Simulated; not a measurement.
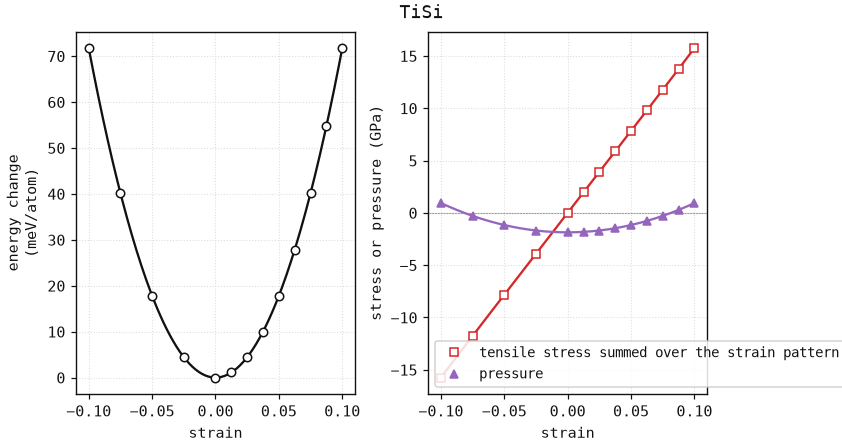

The figure shows the energy change, tensile stress summed over the strain pattern and pressure against strain for TiSi, space group Cmmm (No. 65).

Cell as given: a = 2.790 Å, b = 2.790 Å, c = 3.804 Å, α = 90.00°, β = 90.00°, γ = 98.76°; 2 atoms.

Method: homogeneous strain of a crystal along one Voigt pattern with engineering shear, fractional coordinates fixed, by plane-wave density functional theory with PAW datasets, free energies less that of the undisturbed cell, pressure positive in compression; scalar-relativistic. Level: r2SCAN, no spin polarisation.

- wave cutoff: 500 eV
- k mesh: 18×18×12
- occupations: Gaussian
- smearing width: 0.15 eV
- k shift: (0, 0, 0) (mesh steps)
- start: as given
- strain pattern: (0, 0, 0, 0, 1, 0) (xx yy zz yz xz xy with engineering shear)

The points at strain −0.075, −0.025, 0.05 and 0.1 follow from computed ones by symmetry.

Give the values behind the plot as a table.

```json
{"strain": "-0.1000", "energy change (meV/atom)": "71.74", "tensile stress summed over the strain pattern (GPa)": "-15.7", "pressure (GPa)": "0.939"}
{"strain": "-0.0750", "energy change (meV/atom)": "40.18", "tensile stress summed over the strain pattern (GPa)": "-11.8", "pressure (GPa)": "-0.287"}
{"strain": "-0.0500", "energy change (meV/atom)": "17.82", "tensile stress summed over the strain pattern (GPa)": "-7.8", "pressure (GPa)": "-1.162"}
{"strain": "-0.0250", "energy change (meV/atom)": "4.45", "tensile stress summed over the strain pattern (GPa)": "-3.9", "pressure (GPa)": "-1.687"}
{"strain": "0.0000", "energy change (meV/atom)": "0.00", "tensile stress summed over the strain pattern (GPa)": "0.0", "pressure (GPa)": "-1.862"}
{"strain": "0.0125", "energy change (meV/atom)": "1.11", "tensile stress summed over the strain pattern (GPa)": "2.0", "pressure (GPa)": "-1.818"}
{"strain": "0.0250", "energy change (meV/atom)": "4.45", "tensile stress summed over the strain pattern (GPa)": "3.9", "pressure (GPa)": "-1.687"}
{"strain": "0.0375", "energy change (meV/atom)": "10.02", "tensile stress summed over the strain pattern (GPa)": "5.9", "pressure (GPa)": "-1.468"}
{"strain": "0.0500", "energy change (meV/atom)": "17.82", "tensile stress summed over the strain pattern (GPa)": "7.8", "pressure (GPa)": "-1.162"}
{"strain": "0.0625", "energy change (meV/atom)": "27.87", "tensile stress summed over the strain pattern (GPa)": "9.8", "pressure (GPa)": "-0.768"}
{"strain": "0.0750", "energy change (meV/atom)": "40.18", "tensile stress summed over the strain pattern (GPa)": "11.8", "pressure (GPa)": "-0.287"}
{"strain": "0.0875", "energy change (meV/atom)": "54.80", "tensile stress summed over the strain pattern (GPa)": "13.8", "pressure (GPa)": "0.282"}
{"strain": "0.1000", "energy change (meV/atom)": "71.74", "tensile stress summed over the strain pattern (GPa)": "15.7", "pressure (GPa)": "0.939"}
```

Keep in mind: reference crystal is not relaxed.

Time and hardware: 9 of the runs behind this (r2SCAN single point; inputs of 2 atoms) took 48 to 73 s of wall time each (median 60 s), on one thread of Intel Xeon Platinum 8259CL (Skylake/Cascade Lake). Launch command: `dft run input.yaml --threads 1 --pin off --max-ram 2560MiB --backend cpu --events-out ev --progress --plain --runs-dir out`. The hosts were shared, and the program was a development build.
